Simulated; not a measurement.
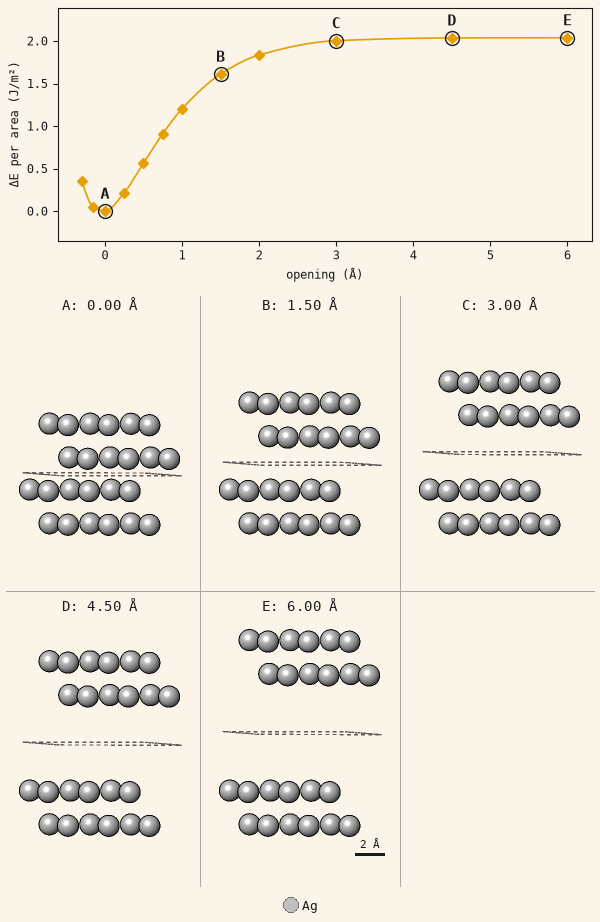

Energy scan for crystalline Ag (Fm-3m), in which the crystal is pulled apart rigidly along the normal of the (1 1 1) plane of the conventional cell, at a cut between a plane of Ag below and one of Ag above, 2.36 Å apart. One cut stands in each cell, which starts 14.2 Å high; nothing is relaxed, and the dashed outline marks the cut. The lettered frames are marked on the plot. The picture is a spheres-only view of the layers on both sides of the cut, seen from the side, nearly along the cut plane.

All numbers below come from DFT PBEsol, scalar-relativistic, plane waves, PAW. Set-up: plane-wave cutoff 420 eV; k-point mesh 18 × 18 × 4; occupations gaussian; smearing width 0.15 eV; no spin polarisation. Energies (free energies at the smearing named) are counted from the cell as listed in its source, which wasn't relaxed.

Describe the profile.

Answer. At the widest opening, 6.00 Å, the energy has risen by 2.038 J/m², where the curve has levelled off: this is the ideal work of separation, the sum of the two unrelaxed surface energies of a slab 14.2 Å thick. The steepest rise lies between 0.25 Å and 0.50 Å, with a mean traction of about 14 GPa. Pressing the cut together by 0.30 Å costs 0.357 J/m².

Cost: 12 of the runs behind this (PBEsol single point; inputs of 6 atoms) took 17 to 37 s of wall time each (median 20 s), on 2 threads of Arm Neoverse V2. Launch command: `dft run input.yaml --threads 2 --pin off --max-ram 5120MiB --backend cpu --events-out ev --progress --plain --runs-dir out`. The hosts were shared with other jobs. The program was a development build.
